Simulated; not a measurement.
# Calculations on In2Bi

### Relaxation

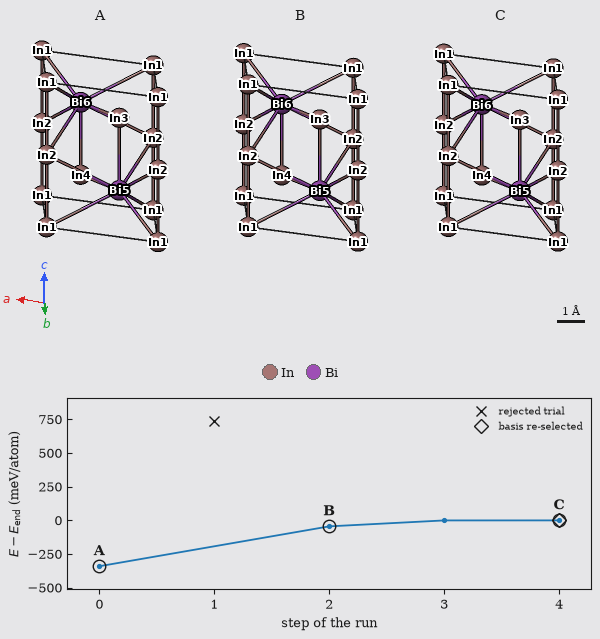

Frames of a relaxation of crystalline In2Bi (set up in P6_3/mmc), marked on the history of the run. The picture is a ball-and-stick view of the cell of the calculation, seen from a free direction.

Case: relaxed at 60 GPa.

Computed with DFT r2SCAN, scalar-relativistic, plane waves, PAW. Set-up: plane-wave cutoff 500 eV; k-point mesh 12 × 12 × 6; occupations gaussian; smearing width 0.1 eV; target pressure 60 GPa; no spin polarisation; cell and atoms relaxed; force threshold 0.008 eV/Å; at most 50 steps.

What happens along the run?

Answer. The energy rises by 340 meV per atom in 2 accepted moves (4 points after the start). With the target pressure of 60 GPa, the enthalpy E + pV changes by −47.6 meV per atom. All forces vanish by symmetry, so only the cell relaxes. Pressure: 45.95 GPa at the start and 59.96 GPa at the end. The line search rejected the trial step at point 1 of the run, counted from 0. The SCF was repeated once at an unchanged geometry on a basis and grid sized afresh for the cell, which shifted the energy by 0.2 meV per atom at most. The atoms keep their places relative to the cell (all moves are under 0.005 Å). The drawn cell changes as follows: a = b 4.833 → 4.751 Å (−1.7 %), c 5.741 → 5.622 Å (−2.1 %); the volume changes by −5.4 %. Among the contacts that change: In1–In2 2.871 → 2.811 Å, In3–Bi5 2.871 → 2.811 Å, In1–Bi5 3.138 → 3.082 Å, In3–Bi6 2.790 → 2.743 Å. The space group stays P6_3/mmc (No. 194). Cost: 6.7 min on 1 thread of Arm Neoverse V1 (shared host), peak memory 0.88 GiB. From step 0 to 2: volume −4.7 %, energy +296 meV per atom. From step 2 to 4: volume −0.6 %, energy +44.3 meV per atom.

### Relaxation

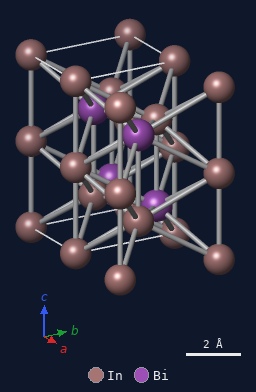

Crystalline In2Bi (set up in P6_3/mmc), before the relaxation. The picture is a ball-and-stick view of the cell of the calculation, repeated 2 × 1 × 1 with one cell outlined, seen slightly off an axis.

All numbers below come from an electronic-structure code, DFT r2SCAN, scalar-relativistic, plane waves, PAW.

Input
```yaml
crystal:
  lattice:
    - [5.4760021169, 0.0, 0.0]
    - [-2.7380010585, 4.7423569445, 0.0]
    - [0.0, 0.0, 6.54]
  atoms:
    - { symbol: In, position: [0.0, 0.0, 0.0] }
    - { symbol: In, position: [0.0, 0.0, 0.5] }
    - { symbol: In, position: [0.3333333333, 0.6666666667, 0.75] }
    - { symbol: In, position: [0.6666666667, 0.3333333333, 0.25] }
    - { symbol: Bi, position: [0.3333333333, 0.6666666667, 0.25] }
    - { symbol: Bi, position: [0.6666666667, 0.3333333333, 0.75] }
basis:
  ecutwfc: 500
kpoints:
  mp_grid: { grid: [6, 6, 6] }
hamiltonian:
  xc: r2scan
scf:
  occupations: { method: gaussian, width: 0.1 }
output:
  forces: true
  stress: true
  eigenvalues: true
  write_density: true
  write_potential: true
  elf: true
  volumetric_format: npy
relax:
  adjacent_minimum: "off"
  f_tol: 0.005
  max_steps: 80
  cell: { stress_tol: 0.05 }
```

Run as
```bash
dft run input.yaml --threads 1 --pin off --max-ram 2560MiB --backend cpu --events-out ev --progress --plain --runs-dir out
```

Where does the relaxation end?

Answer. After 5 accepted moves (7 points after the start) the energy has fallen by 4.7 meV per atom. All forces vanish by symmetry, so only the cell relaxes. The pressure goes from 1.15 to 0.00 GPa. The line search rejected the trial step at point 5 of the run, counted from 0. At 1 point the geometry stayed and the basis and grid were re-selected for the new cell (energy shift of 0.2 meV per atom at most each time). No atom moves by more than 0.005 Å relative to the cell. The drawn cell changes as follows: a = b 5.476 → 5.641 Å (+3.0 %), c 6.540 → 6.359 Å (−2.8 %); the volume changes by +3.2 %. Near-neighbour distances that change, for instance: In3–Bi6 3.162 → 3.257 Å, In1–In2 3.270 → 3.180 Å, In3–Bi5 3.270 → 3.180 Å, In1–In3 3.559 → 3.624 Å. The space group stays P6_3/mmc (No. 194). Cost: 5 min on 1 thread of Arm Neoverse V1, on a shared host, peak memory 0.96 GiB.

The end point in the same view:

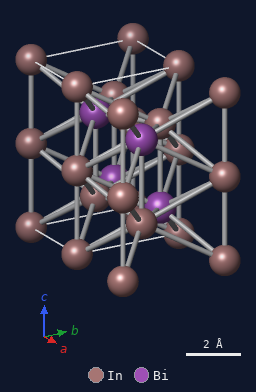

### A change

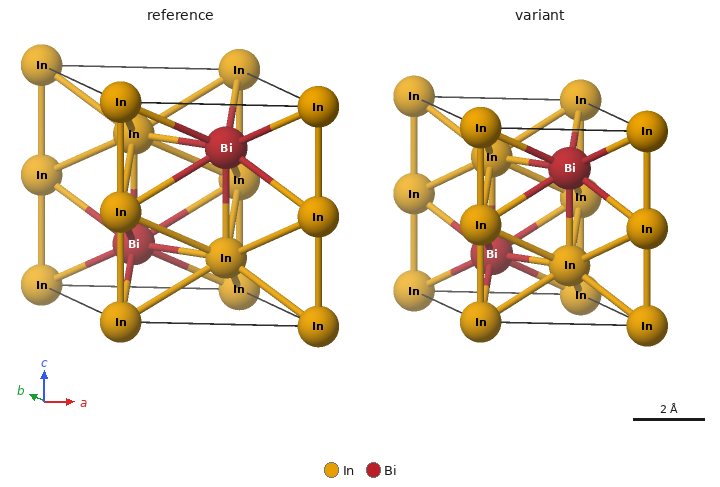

Left: crystalline In₂Bi (set up in P6_3/mmc). Right: the same structure after one change, at the same scale. Style: ball-and-stick. Shown: the cell of the calculation, slightly off an axis.

Computed with DFT r2SCAN, scalar-relativistic, plane waves, PAW. Settings: plane-wave cutoff 500 eV; occupations gaussian; smearing width 0.1 eV; no spin polarisation. The k-mesh is chosen for each cell (6×6×6, 12×12×6).

The crystal is put under a hydrostatic pressure of 60 GPa. Cell and atoms are relaxed at that pressure.

> And its effect?

The volume changes by −37.3 %, with a = b 5.641 → 4.751 Å (−15.8 %), c 6.359 → 5.622 Å (−11.6 %). The atoms keep their places relative to the cell (all moves are under 0.005 Å). Among the bonded contacts that change: Bi–In 3.624 → 3.082 Å, In–In 3.624 → 3.082 Å, Bi–In 3.257 → 2.743 Å, In–In 3.180 → 2.811 Å. The space group stays P6_3/mmc (No. 194). The energy rises by 1240 meV per atom. (The two runs use different k-meshes.) Pressure: 0.0 GPa before, 60.0 GPa after.
